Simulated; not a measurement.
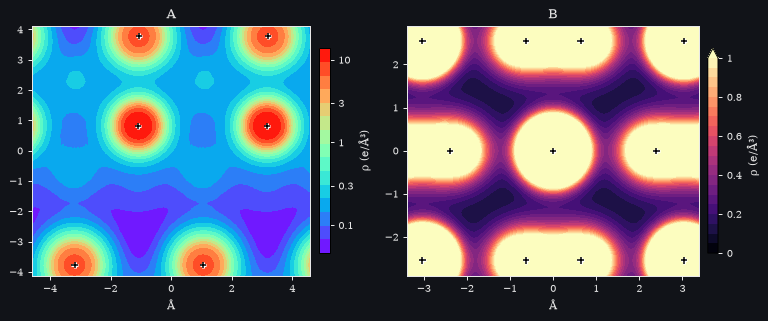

The valence charge density (pseudo) of 2 systems, each on a plane through atoms (crosses mark nuclei in the plane).

Method: Kohn-Sham DFT of a periodic cell, PBEsol, built-in PAW.

System 1: YC2, the (11̄0) plane of the conventional cell. Space group I4/mmm; not relaxed (largest force 1.6 eV/Å); computed pressure about 6 GPa in this cell.

System 2: Bi2Pd, the (011̄) plane of the conventional cell. Space group P1; changed on purpose from its base cell (atoms moved at random by about 0.05 A); not relaxed (largest force 0.9 eV/Å).

Question: Which map belongs to which system?

Answer: Panel A is system 2, Bi2Pd: the plane holds Bi and Pd. Panel B is system 1, YC2: the plane holds Y and C. C–C (1.27 Å): the density is about 2.7 e/Å³ at the midpoint.

Timing: of two timed runs behind this (PBEsol single point), the shorter needed 1.5 s of wall time and the longer 68 s, on 1 to 2 threads of Intel Xeon Platinum 8488C (Sapphire Rapids) or Intel Xeon at 2.3 GHz. Shared hosts; development build.
